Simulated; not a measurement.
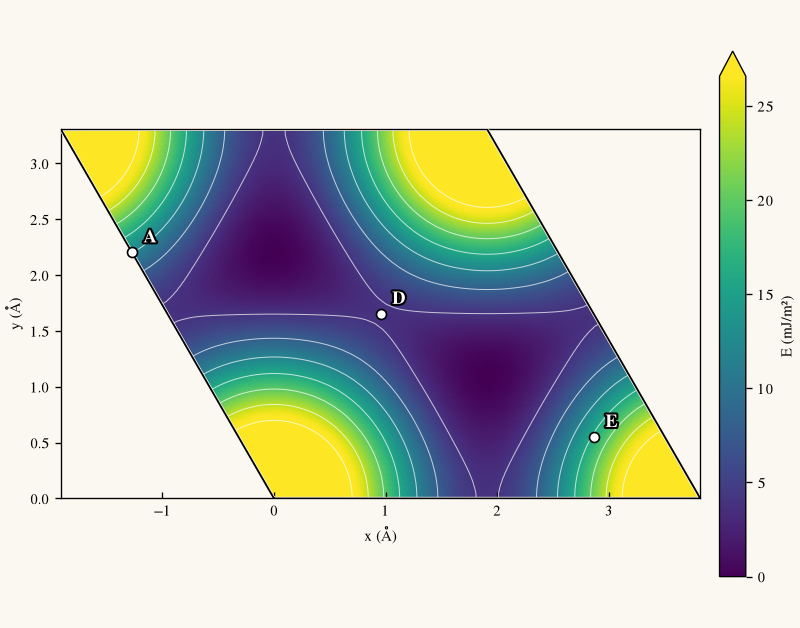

A bilayer of two YBrO sheets, the upper one turned by 180 degrees about the normal (12 atoms in the cell). 
- The upper layer of a bilayer is slid over the lower one; relaxed at each slide: nothing; the origin of the map has Br7 above Br6; the distance between the facing planes is held at 3.63 Å.
- Places are given modulo a cell vector. The map is drawn in real space over the plane of the slide.
- Grid: 6 × 6 points; 7 points were computed and 29 follow by symmetry.
- All energies are given in mJ/m² relative to the lowest grid point.
- At a held distance the lowest stacking need not be the one that binds best once the distance relaxes.
- The calculation used an electronic-structure code, DFT PBE+D3(BJ), scalar-relativistic, plane waves, PAW. Settings: cutoff 420 eV, k-mesh 9×9×1, gaussian smearing 0.05 eV, no spin polarisation.

Drawn: a smooth colour map with a few white contour lines, the outline of one cell of the plane, one colour for all values above the top of the scale, lettered points. Between grid points the surface is interpolated.

> Rank the lettered points by energy, lowest first.

D (3.8 mJ/m²), A (12.2 mJ/m²), E (16.5 mJ/m²).

> What kind of point is each of A, D, E: minimum, saddle, maximum or slope?

A: on a slope; D: saddle point; E: on a slope. (In these two coordinates alone; a stationary point may lie a little off the grid point.)

Timing: the run behind this (12 atoms in its input) needed 3.3 min (wall time) on one thread of AMD EPYC 9R45 (Zen 5). Launch command: `dft run input.yaml --threads 1 --pin off --max-ram 3072MiB --backend cpu --events-out ev --progress --plain --runs-dir out`. The host was shared with other jobs. The program was a development build.
